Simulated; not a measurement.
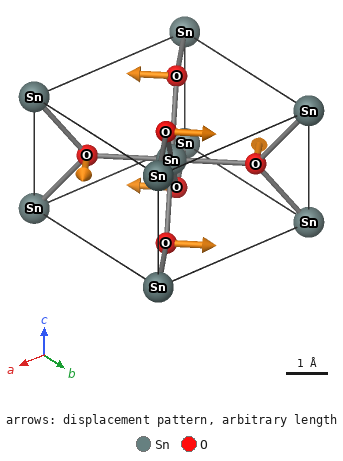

The lowest optical mode of a crystal of SnO₂, space group P4₂/mnm (No. 136), at the zone centre. The orange arrows are the displacements of the atoms (eigenvector over the root of the mass), of arbitrary overall length and sign. Style: ball-and-stick. Shown: the cell of the calculation, from a free direction.

Level of theory: DFT PBE, scalar-relativistic, plane waves, PAW. Settings: plane-wave cutoff 420 eV; k-point mesh 6 × 6 × 8; occupations fixed; no spin polarisation.

Frequencies are those without the non-analytic (LO–TO) term.

> Is this crystal at a minimum with respect to the drawn distortion?

Yes: this softest mode has a real frequency, and so have all others here. That speaks for this wave vector alone: the rest of the zone isn't judged here. This is the B₁g mode at 3.30 THz, the lowest optical level, Raman-active by symmetry. The Sn atoms stay at rest; atoms of one kind move against one another, with no net shift of their sublattice; the O–Sn bond lengths don't change to first order, so for these it is a bending, tilting or sliding motion.

Timing: a run of the PBE phonon calculation behind this took 12 min of wall time on 2 threads of Arm Neoverse V2, with a peak memory of 1.7 GiB. Command: `dft run input.yaml --threads 2 --pin off --max-ram 6144MiB --backend cpu --events-out ev --progress --plain --runs-dir out`. The host was shared with other jobs. The program was a development build.
